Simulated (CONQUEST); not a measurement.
## Single-point calculation at one volume of an equation of state, with input and output: Al

- system: Al (Fm-3m, 2 atoms in the cell)
- method: Kohn-Sham DFT of a periodic cell, LDA, PseudoDojo NC LDA, no spin polarisation (CONQUEST 1.3)

The structure derives from an entry of the Crystallography Open Database. It belongs to a series of runs on one base structure; here: volume scaled by 1.04.

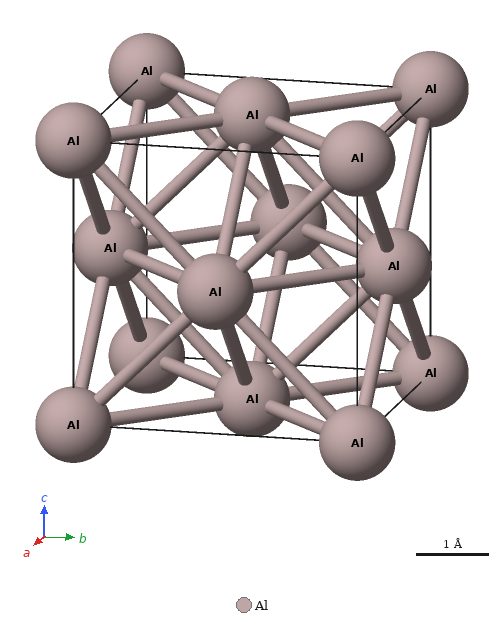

The structure as given in the input (ball-and-stick view of the cell 2 times as large as that of the calculation, set on its symmetry axes, seen slightly off an axis). Near neighbours in the crystal (not all of them lie inside the picture): Al has 12 Al at 2.90 Å.

## Input
```
IO.Title Al
IO.Coordinates coords.dat
IO.FractionalAtomicCoords T
IO.Iprint 2
IO.Iprint_init 1
General.NumberOfSpecies 1
General.PseudopotentialType hamann
AtomMove.TypeOfRun static
AtomMove.FullStress T
Grid.PointsAlongX 32
Grid.PointsAlongY 32
Grid.PointsAlongZ 40
DM.SolutionMethod diagon
Diag.MPMesh T
Diag.GammaCentred T
Diag.MPMeshX 9
Diag.MPMeshY 9
Diag.MPMeshZ 7
Diag.kT 0.00183747
minE.SCTolerance 1e-6
SC.MaxIters 100
IO.AtomChargeOutput T
%block ChemicalSpeciesLabel
1 26.980 Al
%endblock
```

Command:
```bash
Conquest
```

## Log
```
Simulation cell dimensions:     5.4825 a0 x     5.4825 a0 x     7.7534 a0

      Atomic coordinates (a0)
         Atom         X         Y         Z  Species
            1    0.0000    0.0000    0.0000        1
            2    2.7412    2.7412    3.8767        1

         Monkhorst-Pack mesh:   9 x   9 x   7 gamma-centred
        This calculation includes non-local pseudopotentials,
         with a maximum core radius of      8.23709393

    Job title: Al
    Job to be run: static calculation

    Ground state search:
      Support functions represented with PAO basis
      1:1 PAO to SF mapping
      Non-spin-polarised electrons
      Solving for the K matrix using diagonalisation
      Using Fermi-Dirac smearing

    Integration grid size:     32 x   32 x   40

    Integration grid spacing:  0.171 a0 x 0.171 a0 x 0.194 a0

    Number of species:  1
    --------------------------------------------------------
    |   #  mass (au)  Charge (e)  SF Rad (a0)  NSF  Label  |
    --------------------------------------------------------
    |   1     26.980       3.000        8.529   13  Al     |
    --------------------------------------------------------
          SCF tolerance:                 0.00000100
          SCF iterations:               100

    LibXC version:  6. 2. 2
    Using the LDA functional Slater exchange
    Using the LDA functional Perdew & Wang

           radial cut-off to be used is taken to be max PAO cut-off radius for this species:    8.237094

           greatest ang. mom. for making density from PAOs:  2
    Minimum blocs/proc is      640. Maximum blocs/proc is      640
    set_atom_dens: In set_atomic_density, electrons :       6.000000000000
 matrix_size & matrix_size_padH =           26          26

    Screened ion int: energy:      -2.440277279230 Ha

    new_SC_potl: Starting.  Tolerance:  0.10000E-05

    PulayMixSC: Starting Pulay mixing, A_up =  0.500 A_dn =  0.500
    PulayMixSC: Spin non-polarised calculation.
          Harris-Foulkes Energy            :        -4.715057476539142 Ha
          GroundState Energy (E-(1/2)TS)   :        -4.715159482957247 Ha
          Free Energy (E-TS)               :        -4.715261489375351 Ha
          DFT Total Energy                 :        -4.714085315377522 Ha
          Total number of electrons        :         5.999999999999940
    PulayMixSC: Pulay iteration     1 residual:              0.42697E-02
          Harris-Foulkes Energy            :        -4.714339326442507 Ha
          GroundState Energy (E-(1/2)TS)   :        -4.714442902861556 Ha
          Free Energy (E-TS)               :        -4.714546479280606 Ha
          DFT Total Energy                 :        -4.714113749925913 Ha
          Total number of electrons        :         6.000025798587677
    PulayMixSC: Pulay iteration     2 residual:              0.20761E-02
          Harris-Foulkes Energy            :        -4.714119801104555 Ha
          GroundState Energy (E-(1/2)TS)   :        -4.714224894750096 Ha
          Free Energy (E-TS)               :        -4.714329988395637 Ha
          DFT Total Energy                 :        -4.714119746584874 Ha
          Total number of electrons        :         6.000052768956974
    PulayMixSC: Pulay iteration     3 residual:              0.54875E-04
          Harris-Foulkes Energy            :        -4.714119643733628 Ha
          GroundState Energy (E-(1/2)TS)   :        -4.714224741317257 Ha
          Free Energy (E-TS)               :        -4.714329838900885 Ha
          DFT Total Energy                 :        -4.714119643760732 Ha
          Total number of electrons        :         6.000052559822367
    PulayMixSC: Pulay iteration     4 residual:              0.21664E-05
          Harris-Foulkes Energy            :        -4.714120120603630 Ha
          GroundState Energy (E-(1/2)TS)   :        -4.714225219891268 Ha
          Free Energy (E-TS)               :        -4.714330319178907 Ha
          DFT Total Energy                 :        -4.714120120602002 Ha
          Total number of electrons        :         6.000052304692154
    PulayMixSC: Pulay iteration     5 residual:              0.25333E-06
    PulayMixSC: Reached SCF tolerance of  0.25333E-06 after      5 iterations
      | Number of electrons      =         6.000052
      |* band energy as 2Tr[K.H] =        -2.224787762245113 Ha
      |  screened ion-ion energy =        -2.440277279229873 Ha
      |  Ha correction           =         0.002580257949914 Ha
      |  XC correction           =        -0.051635199174620 Ha
      | GS Energy as E-(1/2)TS   =        -4.714225219891268 Ha
      | Free Energy as E-TS      =        -4.714330319178907 Ha
      |* Harris-Foulkes energy   =        -4.714120120603630 Ha
      |* DFT total energy        =        -4.714120120602002 Ha
      |  estimated accuracy      =        -0.000000000001627 Ha

    force: Forces on atoms (Ha/a0)
    force:  Atom   X              Y              Z
    force:     1   0.0000000000   0.0000000000  -0.0000000000
    force:     2  -0.0000000000  -0.0000000000  -0.0000000000

    force: Maximum force :        0.00000000(Ha/a0) on atom         2 in z direction
    force: Force Residual:        0.00000000 Ha/a0
    force: Total stress:          4.80871983     0.00000000     0.00000000 GPa
                             0.00000000     4.80871983     0.00000000
                             0.00000000     0.00000000     6.11874058
    force: Average pressure:     -5.24539341 GPa

    force: Finished force
    get_E_and_F: Change in energy during last step of electronic optimisation: -0.47687E-06

    BIBLIOGRAPHY: Please consider citing the following references in the conquest.bib file

    CONQUEST:         Bowler2002pt, Miyazaki2004, Nakata2020
    Basis:            Bowler2019
    DM:               Bowler:2006xr
    Pseudopotentials: Hamann2013, Bowler2019
    XC references from LibXC:
      P. A. M. Dirac.,  Math. Proc. Cambridge Philos. Soc. 26, 376 (1930)
```

## File coords.dat
```
    5.4824521410     0.0000000000     0.0000000000
    0.0000000000     5.4824521410     0.0000000000
    0.0000000000     0.0000000000     7.7533581733
2
  0.0000000000   0.0000000000   0.0000000000 1 T T T
  0.5000000000   0.5000000000   0.5000000000 1 T T T
```

## Summary

```csv
quantity,value
outcome,converged
space group (tolerance 0.01 Å),Fm-3m (225)
electrons treated,6
free energy,−128.2835 eV
Fermi energy,−5.798 eV
gap on the k-point mesh,none (metallic)
pressure,−5.25 GPa
largest force (length of the vector),under 0.001 eV/Å
hardware,"1 thread of Intel Xeon (Sapphire Rapids), 16 GiB of memory available, shared host"
wall time,44 s
peak memory,0.47 GiB
```

The cell is under a tension of 5.2 GPa at this level, so it is not at its volume of zero pressure.
